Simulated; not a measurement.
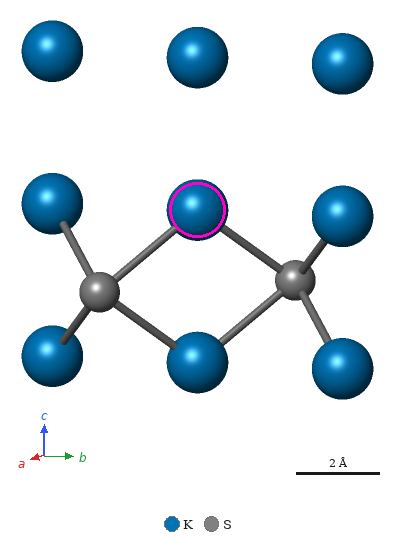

Perfect K2S. A ball-and-stick model of the atoms within 5.4 Å of one point, in a slice 4.2 Å thick across the line of sight, seen slightly off an axis.

The calculation used DFT PBE, scalar-relativistic, plane waves, PAW. Set-up: plane-wave cutoff 420 eV; k-point mesh 2 × 2 × 2; occupations gaussian; smearing width 0.01 eV; mesh shifted by (0.5, 0.5, 0.5); collinear spin. The cell is small and the k-mesh coarse, so the numbers are rough. The axes drawn are those of the host's conventional cell.

A potassium atom is replaced by manganese at the ringed place, in charge state 0. The supercell has 48 sites, and the atoms are relaxed at the host's cell.

### How do the neighbours respond?

In the host the K atom has 4 S at 3.23 Å, 6 K at 3.73 Å; the Mn atom ends with 4 S at 2.61 Å. Of the host's atoms, a sulfur atom moves furthest from its site, by 0.62 Å. Relaxing the atoms from the host's sites lowers the energy by 0.74 eV. At a tolerance of 0.02 Å the relaxed supercell has space group I-43m.

The relaxed defect, seen from the same direction:

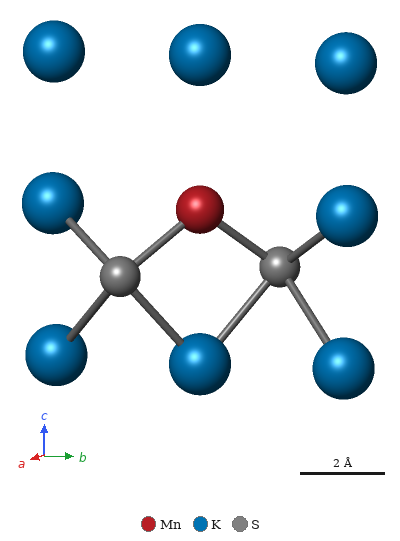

Wall times with 48 atoms in the input, where recorded: PBE single point, 7.4 s on 4 threads of AMD EPYC 9R45 (Zen 5); PBE relaxation, 15 min on 4 threads of Arm Neoverse V1. Each time covers all that its run computed. The machines were shared, and the program was a development build.
